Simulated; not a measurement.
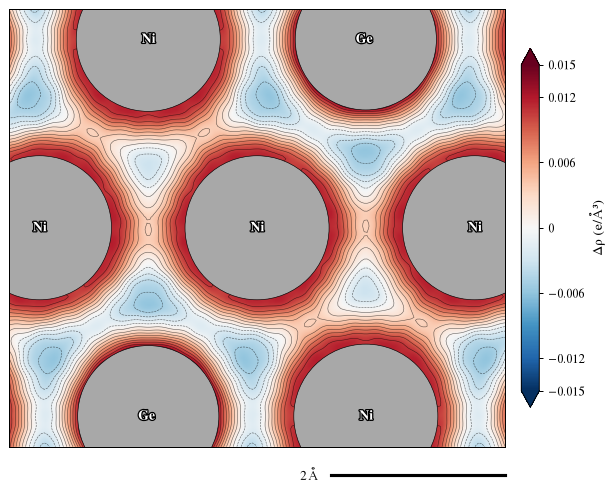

Ni3Ge. Difference of the valence pseudo-densities of two functionals at the same geometry, on the (111) plane of the calculation cell: one of LDA and r2SCAN less the other.

Space group Pm-3m; a cell that goes back to a database of computed crystals (as listed there, or changed since), not necessarily the ambient phase; computed without spin polarisation.

Both computed with an electronic-structure code (plane waves, PAW), on the same k-point mesh. Grey discs cover the atomic cores.

Question: Which was subtracted from which, and what does the map show?

Answer: It is LDA less r2SCAN. Against r2SCAN, LDA gives more density around Ni (+0.009 e/Å³ on average at 1.0 Å from the nucleus) and more density around Ge (+0.004 e/Å³ on average at 1.0 Å from the nucleus).

Cost: of two timed runs behind this, the shorter took 14 s of wall time and the longer 20 s, on one thread of Intel Xeon 6975P-C (Granite Rapids) or Intel Xeon at 2.5 GHz (Skylake/Cascade Lake). Shared hosts; development build.
